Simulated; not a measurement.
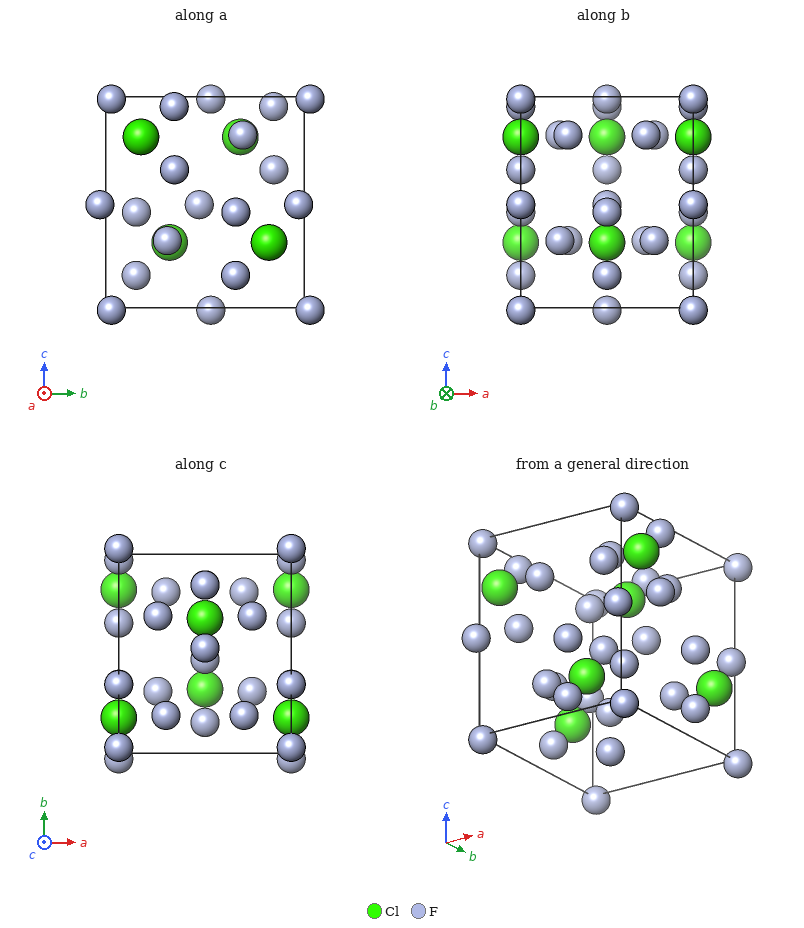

Crystal structure, spheres-only style, seen along the a axis, along the b axis, along the c axis and from a general direction. The conventional unit cell is drawn as a box.

Size of the cell: a = 6.168 Å, b = 7.107 Å, c = 7.547 Å, α = 90.00°, β = 90.00°, γ = 90.00°.

Work out the formula from the picture.

Answer. ClF₅. The cell holds 4 Cl, 20 F, counting shared atoms by their share.

Lattice type?

Answer. Base-centred orthorhombic.

It derives from a structure listed in the Materials Project. Earlier steps of the study may have refined or changed the cell and positions. It was run through an electronic-structure code as a DFT input.

At this level of theory the cell isn't at rest (compressed, at 4 GPa), so its distances can differ from those at equilibrium, the more so the softer the solid.

Cost: a run of the PBE single point behind this (12 atoms in its input) needed 18 s of wall time on one thread of Arm Neoverse V1, with a peak memory of 0.39 GiB. The host was shared, so the time is rough. The program was a development build.
